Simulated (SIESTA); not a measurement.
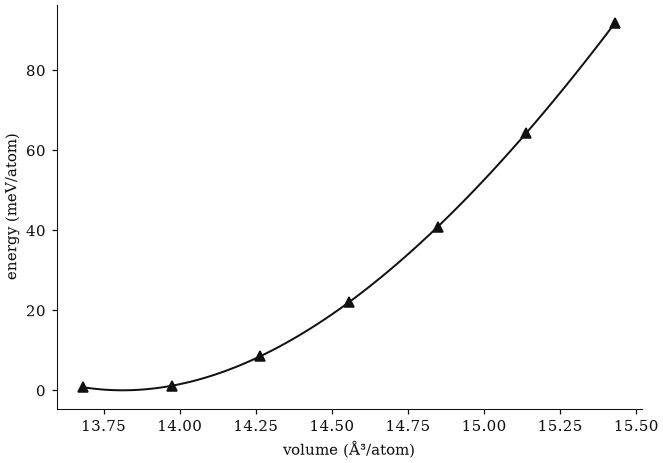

Method: DFT in numerical atomic orbitals with pseudopotentials, no spin polarisation; energies at scaled volumes of the given cell, shape and fractions fixed, counted from the fit's minimum, third-order Birch-Murnaghan fit (SIESTA 5.4.2). Level: LDA.

- k mesh: 9×9×7
- occupations: Fermi–Dirac
- smearing width: 0.05 eV
- potentials: PseudoDojo 0.4 standard, converted to PSML, two zetas on semicore shells
- program settings: basis DZP, mesh cutoff 800 Ry

Cell as given: a = 2.811 Å, b = 2.811 Å, c = 3.685 Å, α = 90.00°, β = 90.00°, γ = 90.00°; 2 atoms.

Caption: Energy against volume for CuAu, space group P4/mmm (No. 123).

A third-order Birch–Murnaghan fit gives V0 = 13.81 Å³/atom, B0 = 197 GPa and B′ = 5.5. The energy rises from 0.76 meV/atom at volume 13.68 Å³/atom to 91.82 meV/atom at 15.43 Å³/atom.

Limits of the calculation: mulliken charges mean little with such far-reaching orbitals; short basis over semicore shells; spin-orbit coupling left out, heavy elements; the atomic fractions, and in a volume scan the shape, are frozen while scaling, which makes layered, chain and framework solids too stiff.

A run of the LDA equation of state behind this (2 atoms in its input) needed 5 min of wall time on one thread of Arm Neoverse V1. The host was shared with other jobs, which can slow a run.
